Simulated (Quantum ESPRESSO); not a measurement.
Run report: MgO, band-structure run

System: MgO (Fm-3m, 2 atoms in the cell).
Method: Kohn-Sham DFT of a periodic cell, r2SCAN, SG15 PBE 1.2, no spin polarisation (Quantum ESPRESSO 7.5).

The structure derives from a Materials Project entry.

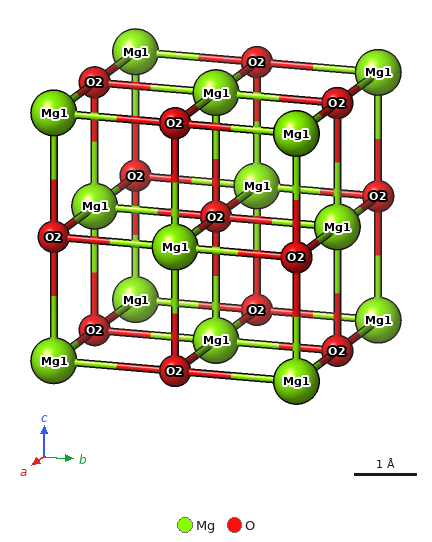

The input geometry (ball-and-stick view of the cell 4 times as large as that of the calculation, set on its symmetry axes, seen slightly off an axis; atoms are numbered from 1 in the order of the input). An atom can appear more than once, as a periodic image. Near neighbours in the periodic cell (some may lie outside the picture): Mg has 6 O at 2.10 Å; O has 6 Mg at 2.10 Å.

## Summary

```tsv
quantity	value
outcome	converged
space group (tolerance 0.01 Å)	Fm-3m (225)
electrons treated	16
free energy	−1918.2650 eV
Fermi energy	10.927 eV
gap on the k-point mesh	5.66 eV
gap on the band path	5.66 eV
pressure	2.46 GPa
largest force (length of the vector)	under 0.001 eV/Å
hardware	1 thread of Arm Neoverse V2, 24 GiB of memory available, shared host
wall time	5.4 min
peak memory	0.14 GiB
```

## Remarks

Further notes kept with the run: potentials made for another functional. Notes on the run: SCF correction compared to forces is large. Points of doubt noted for this run: potentials made for another functional.

## Input file
```
&CONTROL
  calculation = 'scf'
  prefix = 'pwscf'
  outdir = './tmp'
  pseudo_dir = './pseudo'
  tprnfor = .true.
  tstress = .true.
  disk_io = 'low'
/
&SYSTEM
  ibrav = 0
  nat = 2
  ntyp = 2
  ecutwfc = 88
  nbnd = 14
  input_dft = 'r2scan'
  occupations = 'smearing'
  smearing = 'fd'
  degauss = 0.00367493
  nosym = .true.
/
&ELECTRONS
  conv_thr = 1d-08
  electron_maxstep = 120
  mixing_beta = 0.5
/
ATOMIC_SPECIES
Mg    24.3050 Mg_ONCV_PBE-1.2.upf
O     15.9990 O_ONCV_PBE-1.2.upf
CELL_PARAMETERS angstrom
   0.0000000000    2.0970013927    2.0970013927
   2.0970013927    0.0000000000    2.0970013927
   2.0970013927    2.0970013927    0.0000000000
ATOMIC_POSITIONS angstrom
Mg     0.0000000000    0.0000000000    0.0000000000
O      2.0970013927    2.0970013927    2.0970013927
K_POINTS automatic
8 8 8 0 0 0
```

## File pp_density.in
```
&INPUTPP
  prefix = 'pwscf'
  outdir = './tmp'
  filplot = 'density.dat'
  plot_num = 0
/
&PLOT
  nfile = 1
  filepp(1) = 'density.dat'
  iflag = 3
  output_format = 6
  fileout = 'density.cube'
/
```

## File pp_potential.in
```
&INPUTPP
  prefix = 'pwscf'
  outdir = './tmp'
  filplot = 'potential.dat'
  plot_num = 11
/
&PLOT
  nfile = 1
  filepp(1) = 'potential.dat'
  iflag = 3
  output_format = 6
  fileout = 'potential.cube'
/
```

## File pp_elf.in
```
&INPUTPP
  prefix = 'pwscf'
  outdir = './tmp'
  filplot = 'elf.dat'
  plot_num = 8
/
&PLOT
  nfile = 1
  filepp(1) = 'elf.dat'
  iflag = 3
  output_format = 6
  fileout = 'elf.cube'
/
```

## File bands.in
```
&CONTROL
  calculation = 'bands'
  prefix = 'pwscf'
  outdir = './tmp'
  pseudo_dir = './pseudo'
  disk_io = 'low'
  verbosity = 'high'
/
&SYSTEM
  ibrav = 0
  nat = 2
  ntyp = 2
  ecutwfc = 88
  nbnd = 14
  input_dft = 'r2scan'
  occupations = 'smearing'
  smearing = 'fd'
  degauss = 0.00367493
  nosym = .true.
/
&ELECTRONS
  conv_thr = 1d-08
  electron_maxstep = 120
  mixing_beta = 0.5
  diago_full_acc = .true.
  startingwfc = 'random'
/
ATOMIC_SPECIES
Mg    24.3050 Mg_ONCV_PBE-1.2.upf
O     15.9990 O_ONCV_PBE-1.2.upf
CELL_PARAMETERS angstrom
   0.0000000000    2.0970013927    2.0970013927
   2.0970013927    0.0000000000    2.0970013927
   2.0970013927    2.0970013927    0.0000000000
ATOMIC_POSITIONS angstrom
Mg     0.0000000000    0.0000000000    0.0000000000
O      2.0970013927    2.0970013927    2.0970013927
K_POINTS crystal
60
 0.0000000000  0.0000000000  0.0000000000 1
 0.0625000000  0.0000000000  0.0625000000 1
 0.1250000000  0.0000000000  0.1250000000 1
 0.1875000000  0.0000000000  0.1875000000 1
 0.2500000000  0.0000000000  0.2500000000 1
 0.3125000000  0.0000000000  0.3125000000 1
 0.3750000000  0.0000000000  0.3750000000 1
 0.4375000000  0.0000000000  0.4375000000 1
 0.5000000000  0.0000000000  0.5000000000 1
 0.5000000000  0.0625000000  0.5625000000 1
 0.5000000000  0.1250000000  0.6250000000 1
 0.5000000000  0.1875000000  0.6875000000 1
 0.5000000000  0.2500000000  0.7500000000 1
 0.4375000000  0.3125000000  0.7500000000 1
 0.3750000000  0.3750000000  0.7500000000 1
 0.3375000000  0.3375000000  0.6750000000 1
 0.3000000000  0.3000000000  0.6000000000 1
 0.2625000000  0.2625000000  0.5250000000 1
 0.2250000000  0.2250000000  0.4500000000 1
 0.1875000000  0.1875000000  0.3750000000 1
 0.1500000000  0.1500000000  0.3000000000 1
 0.1125000000  0.1125000000  0.2250000000 1
 0.0750000000  0.0750000000  0.1500000000 1
 0.0375000000  0.0375000000  0.0750000000 1
 0.0000000000  0.0000000000  0.0000000000 1
 0.0625000000  0.0625000000  0.0625000000 1
 0.1250000000  0.1250000000  0.1250000000 1
 0.1875000000  0.1875000000  0.1875000000 1
 0.2500000000  0.2500000000  0.2500000000 1
 0.3125000000  0.3125000000  0.3125000000 1
 0.3750000000  0.3750000000  0.3750000000 1
 0.4375000000  0.4375000000  0.4375000000 1
 0.5000000000  0.5000000000  0.5000000000 1
 0.5250000000  0.4500000000  0.5250000000 1
 0.5500000000  0.4000000000  0.5500000000 1
 0.5750000000  0.3500000000  0.5750000000 1
 0.6000000000  0.3000000000  0.6000000000 1
 0.6250000000  0.2500000000  0.6250000000 1
 0.5833333333  0.2500000000  0.6666666667 1
 0.5416666667  0.2500000000  0.7083333333 1
 0.5000000000  0.2500000000  0.7500000000 1
 0.5000000000  0.2857142857  0.7142857143 1
 0.5000000000  0.3214285714  0.6785714286 1
 0.5000000000  0.3571428571  0.6428571429 1
 0.5000000000  0.3928571429  0.6071428571 1
 0.5000000000  0.4285714286  0.5714285714 1
 0.5000000000  0.4642857143  0.5357142857 1
 0.5000000000  0.5000000000  0.5000000000 1
 0.4821428571  0.4821428571  0.5357142857 1
 0.4642857143  0.4642857143  0.5714285714 1
 0.4464285714  0.4464285714  0.6071428571 1
 0.4285714286  0.4285714286  0.6428571429 1
 0.4107142857  0.4107142857  0.6785714286 1
 0.3928571429  0.3928571429  0.7142857143 1
 0.3750000000  0.3750000000  0.7500000000 1
 0.6250000000  0.2500000000  0.6250000000 1
 0.5937500000  0.1875000000  0.5937500000 1
 0.5625000000  0.1250000000  0.5625000000 1
 0.5312500000  0.0625000000  0.5312500000 1
 0.5000000000  0.0000000000  0.5000000000 1
```

Run as:
```bash
OMP_NUM_THREADS=1 pw.x -in pw.in > pw.out
OMP_NUM_THREADS=1 pp.x -in pp_density.in > pp_density.out
OMP_NUM_THREADS=1 pp.x -in pp_potential.in > pp_potential.out
OMP_NUM_THREADS=1 pp.x -in pp_elf.in > pp_elf.out
OMP_NUM_THREADS=1 pw.x -in bands.in > bands.out
```

## The program's output
```
This program is part of the open-source Quantum ESPRESSO suite
     for quantum simulation of materials; please cite
         "P. Giannozzi et al., J. Phys.:Condens. Matter 21 395502 (2009);
         "P. Giannozzi et al., J. Phys.:Condens. Matter 29 465901 (2017);
         "P. Giannozzi et al., J. Chem. Phys. 152 154105 (2020);
          URL
     in publications or presentations arising from this work. More details at

     IMPORTANT: XC functional enforced from input :
     Exchange-correlation= R2SCAN
                           (   0   0   0   0   0 497 498)
     Any further DFT definition will be discarded
     Please, verify this is what you really want

     G-vector sticks info
     --------------------
     sticks:   dense  smooth     PW     G-vecs:    dense   smooth      PW
     Sum         757     757    241                13851    13851    2445

     Using Slab Decomposition

     bravais-lattice index     =            0
     lattice parameter (alat)  =       5.6042  a.u.
     unit-cell volume          =     124.4580 (a.u.)^3
     number of atoms/cell      =            2
     number of atomic types    =            2
     number of electrons       =        16.00
     number of Kohn-Sham states=           14
     kinetic-energy cutoff     =      88.0000  Ry
     charge density cutoff     =     352.0000  Ry
     scf convergence threshold =      1.0E-08
     mixing beta               =       0.5000
     number of iterations used =            8  plain     mixing
     Exchange-correlation= R2SCAN
                           (   0   0   0   0   0 497 498)

     celldm(1)=   5.604187  celldm(2)=   0.000000  celldm(3)=   0.000000
     celldm(4)=   0.000000  celldm(5)=   0.000000  celldm(6)=   0.000000

     crystal axes: (cart. coord. in units of alat)
               a(1) = (   0.000000   0.707107   0.707107 )
               a(2) = (   0.707107   0.000000   0.707107 )
               a(3) = (   0.707107   0.707107   0.000000 )

     reciprocal axes: (cart. coord. in units 2 pi/alat)
               b(1) = ( -0.707107  0.707107  0.707107 )
               b(2) = (  0.707107 -0.707107  0.707107 )
               b(3) = (  0.707107  0.707107 -0.707107 )

     PseudoPot. # 1 for Mg read from file:
     Mg_ONCV_PBE-1.2.upf
     Pseudo is Norm-conserving, Zval = 10.0
     Generated using ONCVPSP code by D. R. Hamann
     Using radial grid of  602 points,  4 beta functions with:
                l(1) =   0
                l(2) =   0
                l(3) =   1
                l(4) =   1

     PseudoPot. # 2 for O  read from file:
     O_ONCV_PBE-1.2.upf
     Pseudo is Norm-conserving, Zval =  6.0
     Generated using ONCVPSP code by D. R. Hamann
     Using radial grid of  602 points,  4 beta functions with:
                l(1) =   0
                l(2) =   0
                l(3) =   1
                l(4) =   1

     atomic species   valence    mass     pseudopotential
     Mg               10.00    24.30500     Mg( 1.00)
     O                 6.00    15.99900     O ( 1.00)

     No symmetry found

   Cartesian axes

     site n.     atom                  positions (alat units)
         1        Mg     tau(   1) = (   0.0000000   0.0000000   0.0000000  )
         2        O      tau(   2) = (   0.7071068   0.7071068   0.7071068  )

     number of k points=   260  Fermi-Dirac smearing, width (Ry)=  0.0037

     Number of k-points >= 100: set verbosity='high' to print them.

     Dense  grid:    13851 G-vectors     FFT dimensions: (  36,  36,  36)

     WARNING: libxc functional with ID  497 depends
      on external parameters: check the user_guide of
      QE if you need to modify them or to check their
      default values.

     WARNING: libxc functional with ID  498 depends
      on external parameters: check the user_guide of
      QE if you need to modify them or to check their
      default values.

     Initial potential from superposition of free atoms

     starting charge      15.9336, renormalised to      16.0000
     Starting wfcs are random

     Self-consistent Calculation

     iteration #  1     ecut=    88.00 Ry     beta= 0.50
     Davidson diagonalization with overlap
     ethr =  1.00E-02,  avg # of iterations =  7.6

     total energy              =    -140.86515501 Ry
     estimated scf accuracy    <      37.41318698 Ry

     iteration #  2     ecut=    88.00 Ry     beta= 0.50
     Davidson diagonalization with overlap
     ethr =  1.00E-02,  avg # of iterations =  1.0

     total energy              =    -140.97859496 Ry
     estimated scf accuracy    <       6.97093123 Ry

     iteration #  3     ecut=    88.00 Ry     beta= 0.50
     Davidson diagonalization with overlap
     ethr =  1.00E-02,  avg # of iterations =  1.0

     total energy              =    -140.98651431 Ry
     estimated scf accuracy    <       0.47999427 Ry

     iteration #  4     ecut=    88.00 Ry     beta= 0.50
     Davidson diagonalization with overlap
     ethr =  3.00E-03,  avg # of iterations =  1.0

     total energy              =    -140.98982602 Ry
     estimated scf accuracy    <       0.00158824 Ry

     iteration #  5     ecut=    88.00 Ry     beta= 0.50
     Davidson diagonalization with overlap
     ethr =  9.93E-06,  avg # of iterations =  3.1

     total energy              =    -140.98987076 Ry
     estimated scf accuracy    <       0.00010040 Ry

     iteration #  6     ecut=    88.00 Ry     beta= 0.50
     Davidson diagonalization with overlap
     ethr =  6.27E-07,  avg # of iterations =  1.7

     total energy              =    -140.98987578 Ry
     estimated scf accuracy    <       0.00001480 Ry

     iteration #  7     ecut=    88.00 Ry     beta= 0.50
     Davidson diagonalization with overlap
     ethr =  9.25E-08,  avg # of iterations =  1.0

     total energy              =    -140.98987590 Ry
     estimated scf accuracy    <       0.00000118 Ry

     iteration #  8     ecut=    88.00 Ry     beta= 0.50
     Davidson diagonalization with overlap
     ethr =  7.39E-09,  avg # of iterations =  1.0

     total energy              =    -140.98987593 Ry
     estimated scf accuracy    <       0.00000003 Ry

     iteration #  9     ecut=    88.00 Ry     beta= 0.50
     Davidson diagonalization with overlap
     ethr =  1.86E-10,  avg # of iterations =  1.0

     total energy              =    -140.98987593 Ry
     estimated scf accuracy    <       0.00000001 Ry

     iteration # 10     ecut=    88.00 Ry     beta= 0.50
     Davidson diagonalization with overlap
     ethr =  9.23E-11,  avg # of iterations =  1.0

     End of self-consistent calculation

     Number of k-points >= 100: set verbosity='high' to print the bands.

     the Fermi energy is    10.9272 ev

!    total energy              =    -140.98987593 Ry
     estimated scf accuracy    <          5.2E-11 Ry
     smearing contrib. (-TS)   =       0.00000000 Ry
     internal energy E=F+TS    =    -140.98987593 Ry

     The total energy is F=E-TS. E is the sum of the following terms:
     one-electron contribution =     -55.92428349 Ry
     hartree contribution      =      31.51856725 Ry
     xc contribution           =     -21.40939400 Ry
     ewald contribution        =     -95.17476569 Ry

     convergence has been achieved in  10 iterations

     Forces acting on atoms (cartesian axes, Ry/au):

     atom    1 type  1   force =     0.00000009   -0.00000005   -0.00000005
     atom    2 type  2   force =    -0.00000009    0.00000005    0.00000005

     Total force =     0.000000     Total SCF correction =     0.000000
     SCF correction compared to forces is large: reduce conv_thr to get better values

     Computing stress (Cartesian axis) and pressure

          total   stress  (Ry/bohr**3)                   (kbar)     P=       24.64
   0.00016752   0.00000000   0.00000000           24.64        0.00        0.00
   0.00000000   0.00016752  -0.00000000            0.00       24.64       -0.00
   0.00000000  -0.00000000   0.00016752            0.00       -0.00       24.64

=------------------------------------------------------------------------------=
   JOB DONE.
=------------------------------------------------------------------------------=
```

## File pp_potential.out
```
This program is part of the open-source Quantum ESPRESSO suite
     for quantum simulation of materials; please cite
         "P. Giannozzi et al., J. Phys.:Condens. Matter 21 395502 (2009);
         "P. Giannozzi et al., J. Phys.:Condens. Matter 29 465901 (2017);
         "P. Giannozzi et al., J. Chem. Phys. 152 154105 (2020);
          URL
     in publications or presentations arising from this work. More details at

     ./tmp/pwscf.save/

     WARNING: libxc functional with ID  497 depends
      on external parameters: check the user_guide of
      QE if you need to modify them or to check their
      default values.

     WARNING: libxc functional with ID  498 depends
      on external parameters: check the user_guide of
      QE if you need to modify them or to check their
      default values.

     IMPORTANT: XC functional enforced from input :
     Exchange-correlation= R2SCAN
                           (   0   0   0   0   0 497 498)
     Any further DFT definition will be discarded
     Please, verify this is what you really want

     G-vector sticks info
     --------------------
     sticks:   dense  smooth     PW     G-vecs:    dense   smooth      PW
     Sum         757     757    241                13851    13851    2445

     Using Slab Decomposition

     Reading meta-gga kinetic term

     Calling punch_plot, plot_num =  11
     Writing data to file  potential.dat
     Reading data from file  potential.dat

     Writing data to be plotted to file potential.cube
     Plot Type: 3D                     Output format: Gaussian cube

=------------------------------------------------------------------------------=
   JOB DONE.
=------------------------------------------------------------------------------=
```

## File pp_elf.out
```
This program is part of the open-source Quantum ESPRESSO suite
     for quantum simulation of materials; please cite
         "P. Giannozzi et al., J. Phys.:Condens. Matter 21 395502 (2009);
         "P. Giannozzi et al., J. Phys.:Condens. Matter 29 465901 (2017);
         "P. Giannozzi et al., J. Chem. Phys. 152 154105 (2020);
          URL
     in publications or presentations arising from this work. More details at

     ./tmp/pwscf.save/

     WARNING: libxc functional with ID  497 depends
      on external parameters: check the user_guide of
      QE if you need to modify them or to check their
      default values.

     WARNING: libxc functional with ID  498 depends
      on external parameters: check the user_guide of
      QE if you need to modify them or to check their
      default values.

     IMPORTANT: XC functional enforced from input :
     Exchange-correlation= R2SCAN
                           (   0   0   0   0   0 497 498)
     Any further DFT definition will be discarded
     Please, verify this is what you really want

     G-vector sticks info
     --------------------
     sticks:   dense  smooth     PW     G-vecs:    dense   smooth      PW
     Sum         757     757    241                13851    13851    2445

     Using Slab Decomposition

     Reading meta-gga kinetic term

     Calling punch_plot, plot_num =   8
     Message from routine do_elf_kin:
     elf/kin + US not fully implemented
     Writing data to file  elf.dat
     Reading data from file  elf.dat

     Writing data to be plotted to file elf.cube
     Plot Type: 3D                     Output format: Gaussian cube

=------------------------------------------------------------------------------=
   JOB DONE.
=------------------------------------------------------------------------------=
```

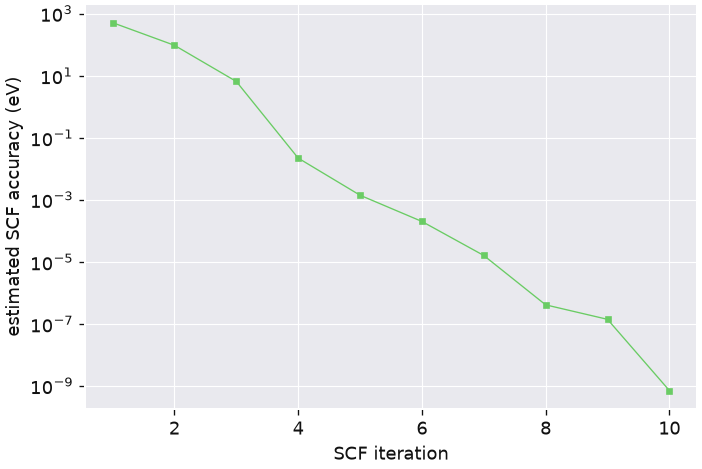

Convergence of the self-consistent field: estimated SCF accuracy against the iteration. The field takes 10 iterations in all.
